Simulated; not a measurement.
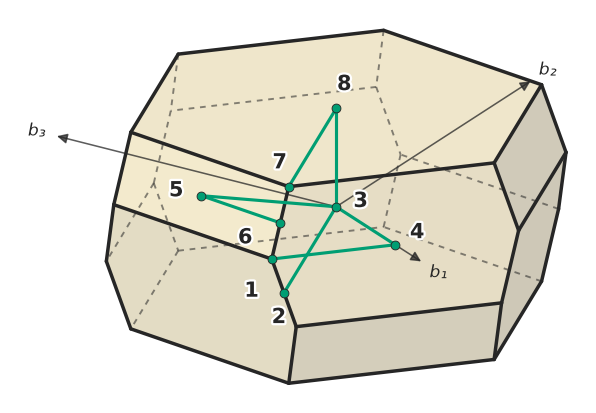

The first Brillouin zone of a rhombohedral lattice (hR; extended symbol hR1) is drawn with its special points numbered. Crystal: MgZnO2, the input geometry of an electronic-structure calculation (not necessarily at equilibrium). Geometry calculated from the standardised cell; symmetry tolerance 0.002 Å.

a = 3.044 Å, b = 3.044 Å, c = 14.839 Å, α = 90.00°, β = 90.00°, γ = 120.00°.

Labels and path follow the convention of Hinuma et al. (2017), as computed by seekpath; the arrows show the directions of the reciprocal primitive vectors b₁, b₂, b₃, in which coordinates are given.

Question: Give the label and coordinates of each numbered point.

Answer:
```json
{"no.": "1", "label": "H₀", "coordinates": "(1/2, −0.188, 0.188)"}
{"no.": "2", "label": "S₀", "coordinates": "(0.344, −0.344, 0)"}
{"no.": "3", "label": "Γ", "coordinates": "(0, 0, 0)"}
{"no.": "4", "label": "L", "coordinates": "(1/2, 0, 0)"}
{"no.": "5", "label": "F", "coordinates": "(1/2, 0, 1/2)"}
{"no.": "6", "label": "S₂", "coordinates": "(0.656, 0, 0.344)"}
{"no.": "7", "label": "H₂", "coordinates": "(0.812, 0.188, 1/2)"}
{"no.": "8", "label": "T", "coordinates": "(1/2, 1/2, 1/2)"}
```

The PBE single point behind this (4 atoms in its input) took 7.2 s of wall time on one thread (processor not recorded). The program was a development build.
